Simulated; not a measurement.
# HfS₂ (slab): what the fields show

Input file:

```
crystal:
  lattice:
    - [3.6058628225, 0.0, 0.0]
    - [-1.8029314112, 3.1227688068, 0.0]
    - [0.0, 0.0, 25.6832103433]
  atoms:
    - { symbol: S, position: [0.6666666667, 0.3333333333, 0.3309555109] }
    - { symbol: Hf, position: [0.0, 0.0, 0.3876622587] }
    - { symbol: S, position: [0.3333333333, 0.6666666667, 0.4443690065] }
    - { symbol: S, position: [0.6666666667, 0.3333333333, 0.5556309935] }
    - { symbol: Hf, position: [0.0, 0.0, 0.6123377413] }
    - { symbol: S, position: [0.3333333333, 0.6666666667, 0.6690444891] }
basis:
  ecutwfc: 420
kpoints:
  mp_grid: { grid: [9, 9, 1] }
hamiltonian:
  xc: pbe
  dispersion: d3bj
scf:
  occupations: { method: gaussian, width: 0.05 }
output:
  forces: true
  eigenvalues: true
  write_density: true
  write_potential: true
  elf: true
  volumetric_format: npy
relax:
  adjacent_minimum: "off"
  f_tol: 0.03
  max_steps: 70
  constraints: [{ sites: [0, 1, 2] }]
efield:
  axis: 3
  dipole_correction: true
  ramp_width: 0.04
```

Command:

```sh
dft run input.yaml --threads 1 --pin off --max-ram 2560MiB --backend cpu --events-out ev --progress --plain --runs-dir out
```

The fields are those of the relaxed geometry.

All numbers below come from DFT PBE+D3(BJ), scalar-relativistic, plane waves, PAW.

The density is the valence pseudo-density of a PAW calculation; it isn't the true density close to the nuclei.

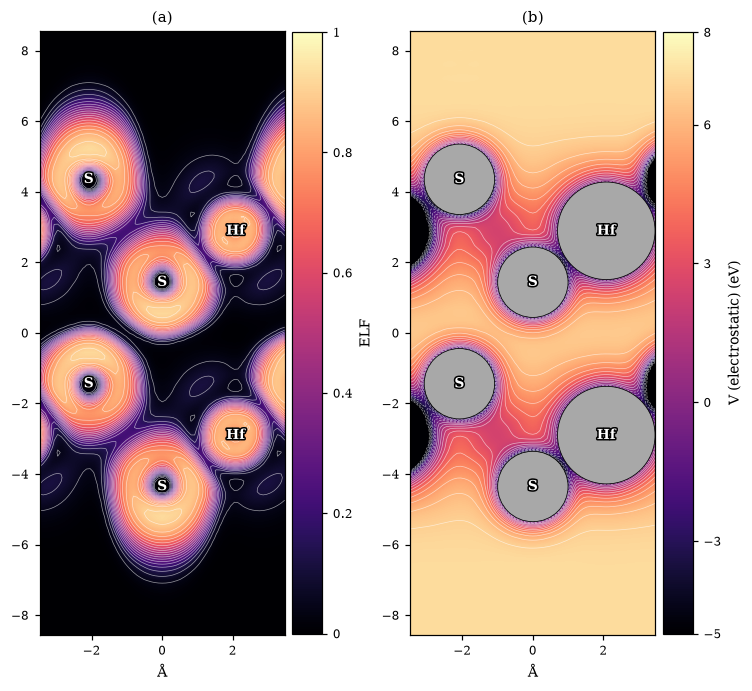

Figure 1. (a) electron localisation function; (b) electrostatic potential energy of an electron on the (110) plane of the calculation cell, a cut from vacuum to vacuum. Grey discs cover the atomic cores in the potential map.

Question: Read the bonding off the picture.

Answer:
- Atoms in the plane: S and Hf.
- Hf–S (2.54 Å): the ELF peaks at about 0.85 in the valence shell of S, 0.8 Å from its nucleus, and is about 0.40 at the midpoint.
- The features right at Hf lie inside the PAW spheres, where the map follows smoothed inner orbitals and isn't to be read closely.
- Outside the cores the potential energy rises away from the atoms and is highest in the vacuum; its zero is arbitrary.

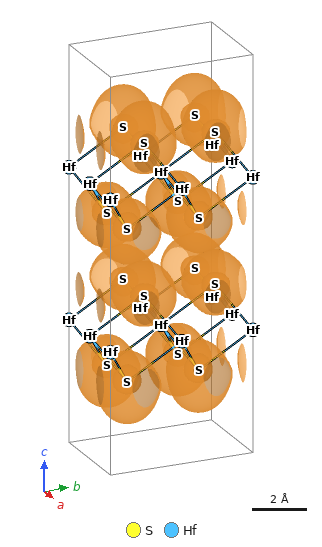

Figure 2. Isosurface of the electron localisation function at 0.7 (orange), seen slightly off an axis. Only the valence region is drawn (cores and ρ < 0.01 e/Å³ removed). Sticks mark near contacts.

Question: What do the ELF domains correspond to?

Answer: The surface consists of four regions wrapped around S (the valence shell of each), counted in one cell of 6 atoms. Counts are for one cell; the picture repeats the cell along the surface.

Question: Does the calculation give a band gap?

Answer: It is gapped, with a Kohn–Sham gap of 1.1 eV at the computed k-points (the band edges may lie off the mesh, which would make the gap smaller).

Timing: a run of the PBE+D3(BJ) relaxation behind this (6 atoms in its input) took 48 s of wall time on one thread of Intel Xeon Platinum 8259CL (Skylake/Cascade Lake), with a peak memory of 0.57 GiB. The host was shared, and the program was a development build.
